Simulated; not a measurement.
```
Ta N
1.0
     1.82575    0.00000   -1.82575
    -1.82575    1.82575    0.00000
     6.20754    6.20754    6.20754
Ta N
3 3
Cartesian
  0.4260 2.2518 0.4260
  3.1038 3.1038 3.1038
  5.7815 5.7815 3.9558
  0.0000 0.0000 0.0000
  2.6778 2.6777 0.8520
  3.5298 5.3556 3.5298
```

Space group R-3m; computed pressure about 20 GPa in this cell.

The calculation used an electronic-structure code, DFT PBEsol, scalar-relativistic, plane waves, PAW.

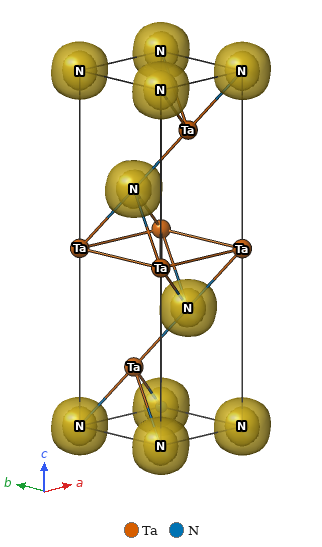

TaN. Isosurface of the electron localisation function at 0.75 (yellow), seen at an oblique angle. Core shells and regions of very low density are left out. Sticks mark near contacts.

Core electrons are frozen (PAW), and the valence fields are smoothed inside the atomic spheres.

> Where are the electrons localised?

The ELF exceeds this value in three regions wrapped around N (the valence shell of each), counted in one cell of 6 atoms. Regions shared between cells count once.

Values along some short contacts:
Ta–N (2.33 Å): the ELF peaks at about 0.80 in the valence shell of N, 0.7 Å from its nucleus, and is about 0.20 at the midpoint (no shared electron pair shows on this line). Ta–Ta (2.58 Å): the ELF is about 0.30 at the midpoint.

> Metal or insulator at this level of theory?

It has no gap at the Fermi level in this calculation; for some compounds with open d or f shells that is a failure of the functional, or of the magnetic order tried, and not a property.

A run of the PBEsol single point behind this (2 atoms in its input) took 14 s of wall time on one thread of Intel Xeon at 2.7 GHz, with a peak memory of 0.48 GiB. Command: `dft run input.yaml --threads 1 --pin off --max-ram 2560MiB --backend cpu --events-out ev --progress --plain --runs-dir out`. The host was shared, so the time is rough. The program was a development build.
